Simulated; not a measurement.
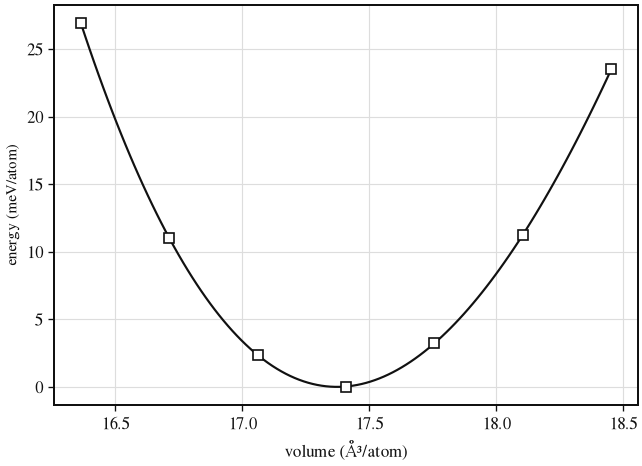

The figure shows the energy against volume for AgAu, space group R-3m (No. 166).

Starting cell:
```
CELL_PARAMETERS angstrom
1.45759 0.84154 4.73064
-1.45759 0.84154 4.73064
0.00000 -1.68308 4.73064
ATOMIC_POSITIONS crystal
Au 0.50000 0.50000 0.50000
Ag 0.00000 0.00000 0.00000
```

Calculation: all-electron LAPW DFT, no spin polarisation; energies at scaled volumes of the given cell, shape and fractions fixed, counted from the fit's minimum, third-order Birch-Murnaghan fit. Level: r2SCAN.

```csv
setting,value
k mesh,11×11×11
occupations,Fermi–Dirac
smearing width,0.05 eV
potentials,"all electron LAPW, scalar relativistic"
program settings,basis error eV/atom 0.001
```

From this curve and the settings, what does the calculation give for the pressure at the same points?

The pressure falls from 9.14 GPa at volume 16.36 Å³/atom to −6.50 GPa at 18.45 Å³/atom, and changes sign near 17.37 Å³/atom.

| volume (Å³/atom) | pressure (GPa) |
| --- | --- |
| 16.36 | 9.14 |
| 16.71 | 5.58 |
| 17.06 | 2.46 |
| 17.41 | −0.26 |
| 17.76 | −2.63 |
| 18.10 | −4.70 |
| 18.45 | −6.50 |

Note: spin-orbit coupling left out, heavy elements; the atomic fractions, and in a volume scan the shape, are frozen while scaling, which makes layered, chain and framework solids too stiff.

A run of the r2SCAN equation of state behind this (2 atoms in its input) took 16 min (wall time) on one thread of Intel Xeon at 2.5 GHz (Skylake/Cascade Lake). The host was shared, and the program was a development build.
